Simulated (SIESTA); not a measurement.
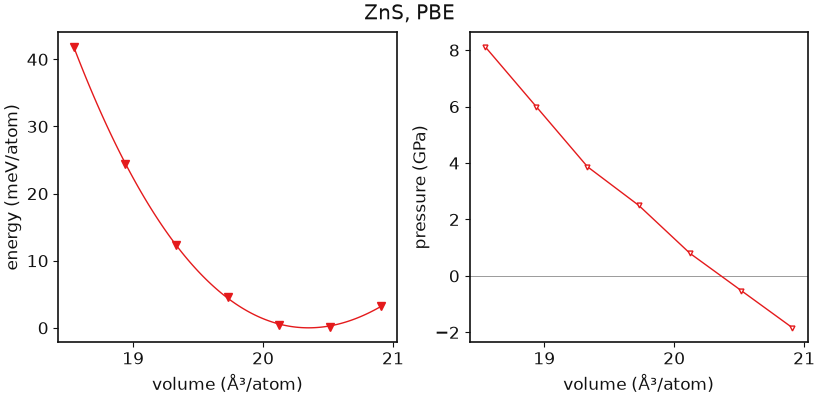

The picture above shows the energy and pressure against volume for ZnS, space group F-43m (No. 216).

The given structure:
```yaml
crystal:
  lattice:
    - [0.00000, 2.70200, 2.70200]
    - [2.70200, 0.00000, 2.70200]
    - [2.70200, 2.70200, 0.00000]
  atoms:
    - { symbol: Zn, position: [0.75000, 0.75000, 0.75000] }
    - { symbol: S, position: [0.00000, 0.00000, 0.00000] }
```

How it was computed, with SIESTA 5.4.2: DFT in numerical atomic orbitals with pseudopotentials, no spin polarisation; energies at scaled volumes of the given cell, shape and fractions fixed, counted from the fit's minimum, third-order Birch-Murnaghan fit. Level: PBE.

```csv
setting,value
k mesh,9×9×9
occupations,Fermi–Dirac
smearing width,0.05 eV
potentials,"PseudoDojo 0.4 standard, converted to PSML, two zetas on semicore shells"
program settings,"basis DZP, mesh cutoff 800 Ry"
```

**What equilibrium volume and bulk modulus follow from the curve?**

A third-order Birch–Murnaghan fit gives V0 = 20.35 Å³/atom, B0 = 70.3 GPa and B′ = 4.6.

**How does the pressure vary with volume?**

It falls from 8.13 GPa at volume 18.54 Å³/atom to −1.84 GPa at 20.91 Å³/atom, and changes sign near 20.36 Å³/atom.

Caveats: mulliken charges mean little with such far-reaching orbitals; short basis over semicore shells; valence orbitals made in semicore potential.

The computed values:

```json
{"volume (Å³/atom)": "18.54", "energy (meV/atom)": "41.91", "pressure (GPa)": "8.13"}
{"volume (Å³/atom)": "18.94", "energy (meV/atom)": "24.36", "pressure (GPa)": "6.00"}
{"volume (Å³/atom)": "19.33", "energy (meV/atom)": "12.40", "pressure (GPa)": "3.87"}
{"volume (Å³/atom)": "19.73", "energy (meV/atom)": "4.60", "pressure (GPa)": "2.50"}
{"volume (Å³/atom)": "20.12", "energy (meV/atom)": "0.48", "pressure (GPa)": "0.80"}
{"volume (Å³/atom)": "20.52", "energy (meV/atom)": "0.20", "pressure (GPa)": "-0.52"}
{"volume (Å³/atom)": "20.91", "energy (meV/atom)": "3.28", "pressure (GPa)": "-1.84"}
```

Time and hardware: a run of the PBE equation of state behind this (2 atoms in its input) took 8.3 min of wall time on one thread of Intel Xeon at 2.5 GHz (Skylake/Cascade Lake). The host was shared, so the time is rough.
